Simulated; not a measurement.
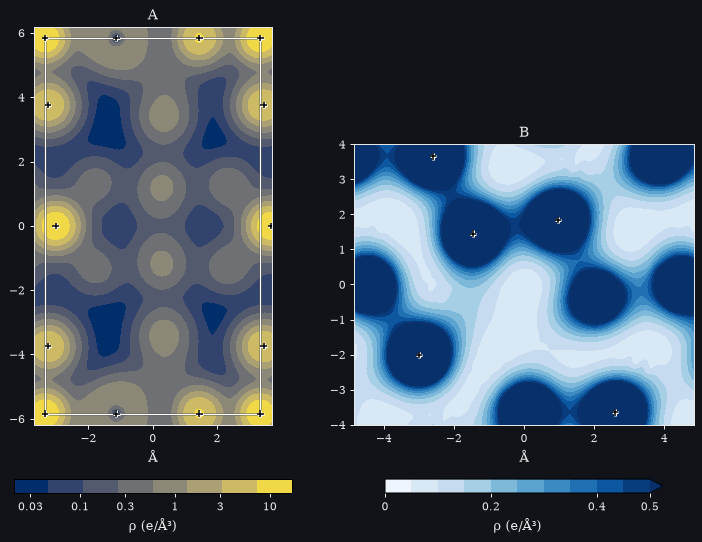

The valence pseudo-density of 2 systems, each on a plane through atoms (crosses mark nuclei in the plane).

Theory: DFT, PBE, plane-wave PAW, default files, scalar-relativistic, frozen cores.

System 1: Ge, the (111) plane of the conventional cell. Space group P4₃2₁2; computed pressure about 8 GPa in this cell.

```
Ge
1.0
     5.80895    0.00000    0.00000
     0.00000    5.80895    0.00000
     0.00000    0.00000    6.83751
Ge
12
Direct
  0.09330 0.09330 0.00000
  0.40670 0.59330 0.75000
  0.90670 0.90670 0.50000
  0.59330 0.40670 0.25000
  0.17393 0.36665 0.26831
  0.13335 0.67393 0.01831
  0.82607 0.63335 0.76831
  0.86665 0.32607 0.51831
  0.67393 0.13335 0.98169
  0.63335 0.82607 0.23169
  0.32607 0.86665 0.48169
  0.36665 0.17393 0.73169
```

System 2: Sn$_{12}$SO$_{23}$ (cell with a defect), the (011) plane of the calculation cell. Computed pressure about 17 GPa in this cell.

```yaml
crystal:
  lattice:
    - [4.73800, 4.73800, 0.00000]
    - [-4.73800, 4.73800, 0.00000]
    - [0.00000, 0.00000, 9.55950]
  atoms:
    - { symbol: Sn, position: [0.96117, 0.00000, 0.00000] }
    - { symbol: Sn, position: [0.00511, 0.00000, 0.33440] }
    - { symbol: Sn, position: [0.00511, 0.00000, 0.66560] }
    - { symbol: Sn, position: [0.50056, 0.50000, 0.00000] }
    - { symbol: Sn, position: [0.50552, 0.50000, 0.33448] }
    - { symbol: Sn, position: [0.50552, 0.50000, 0.66552] }
    - { symbol: Sn, position: [0.51989, 0.00000, 0.18159] }
    - { symbol: Sn, position: [0.49242, 0.00000, 0.50000] }
    - { symbol: Sn, position: [0.51989, 0.00000, 0.81841] }
    - { symbol: Sn, position: [0.99701, 0.50000, 0.16792] }
    - { symbol: Sn, position: [0.01032, 0.50000, 0.50000] }
    - { symbol: Sn, position: [0.99701, 0.50000, 0.83208] }
    - { symbol: S, position: [0.29257, 0.00000, 0.00000] }
    - { symbol: O, position: [0.30714, 0.00000, 0.33368] }
    - { symbol: O, position: [0.30714, 0.00000, 0.66632] }
    - { symbol: O, position: [0.80630, 0.50000, 0.00000] }
    - { symbol: O, position: [0.80972, 0.50000, 0.33907] }
    - { symbol: O, position: [0.80972, 0.50000, 0.66093] }
    - { symbol: O, position: [0.51376, 0.30665, 0.16961] }
    - { symbol: O, position: [0.49524, 0.30489, 0.50000] }
    - { symbol: O, position: [0.51376, 0.30665, 0.83039] }
    - { symbol: O, position: [0.97575, 0.80455, 0.17071] }
    - { symbol: O, position: [0.01322, 0.80527, 0.50000] }
    - { symbol: O, position: [0.97575, 0.80455, 0.82929] }
    - { symbol: O, position: [0.67793, 0.00000, 0.00000] }
    - { symbol: O, position: [0.70101, 0.00000, 0.34556] }
    - { symbol: O, position: [0.70101, 0.00000, 0.65444] }
    - { symbol: O, position: [0.19487, 0.50000, 0.00000] }
    - { symbol: O, position: [0.19905, 0.50000, 0.32957] }
    - { symbol: O, position: [0.19905, 0.50000, 0.67043] }
    - { symbol: O, position: [0.51376, 0.69335, 0.16961] }
    - { symbol: O, position: [0.49524, 0.69511, 0.50000] }
    - { symbol: O, position: [0.51376, 0.69335, 0.83039] }
    - { symbol: O, position: [0.97575, 0.19545, 0.17071] }
    - { symbol: O, position: [0.01322, 0.19473, 0.50000] }
    - { symbol: O, position: [0.97575, 0.19545, 0.82929] }
```

> Match each panel to its system.

Panel A is system 2, Sn$_{12}$SO$_{23}$: the plane holds Sn, S and O. Sn–O (1.90 Å): ρ at the midpoint is about 0.95 e/Å³. Panel B is system 1, Ge: the plane holds Ge. Ge–Ge (2.47 Å): ρ at the midpoint is about 0.48 e/Å³.

Of two timed runs behind this (inputs of 12 to 36 atoms), the shorter took 62 s of wall time and the longer 3.1 min, on 4 threads of Intel Xeon Platinum 8488C (Sapphire Rapids). Launch command: `dft run input.yaml --threads 4 --pin off --max-ram 8192MiB --backend cpu --events-out ev --progress --plain --runs-dir out`. The hosts were shared with other jobs. The program was a development build.
